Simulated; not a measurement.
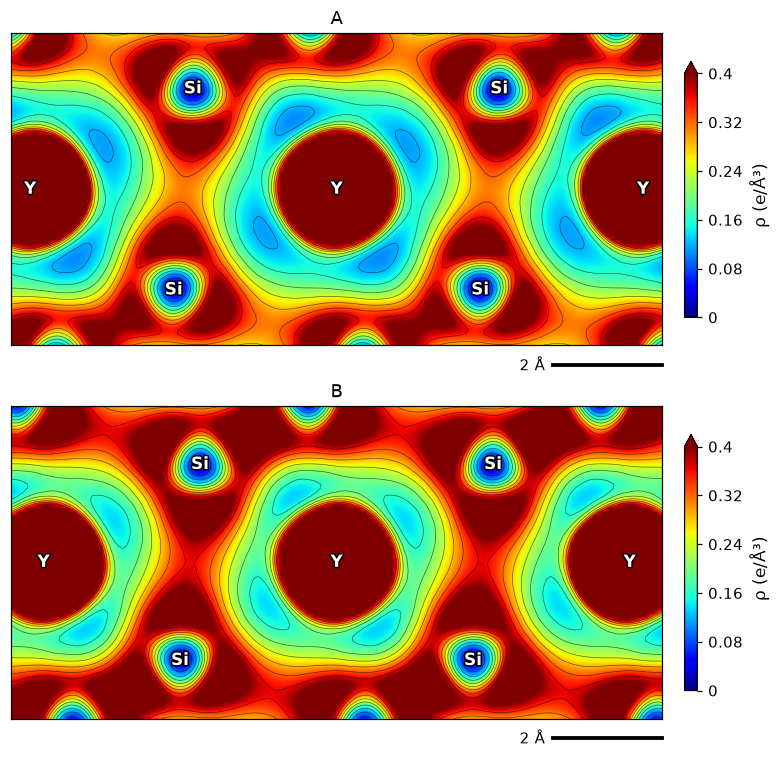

YSi2Ru2. The valence electron density of two cells that differ in size and shape, on the (001) plane of each (indices in the axes of the calculation cell), at one length scale and on one colour scale: A has 16.5 Å³ an atom and B 14.7.

Space group I4/mmm; computed without spin polarisation.

Method: DFT r2SCAN, scalar-relativistic, plane waves, PAW.

What does the compression do to the bonding and the properties?

From the larger cell to the smaller, the shortest Y–Si contact goes from 3.21 to 3.07 Å, and the density at its midpoint from 0.14 to 0.17 e/Å³; the pressure goes from 0.0 to 25 GPa.

Of two timed runs behind this (inputs of 5 atoms), the shorter took 3.8 min of wall time and the longer 5.6 min, on one thread of Arm Neoverse V1. The hosts were shared, and the program was a development build.
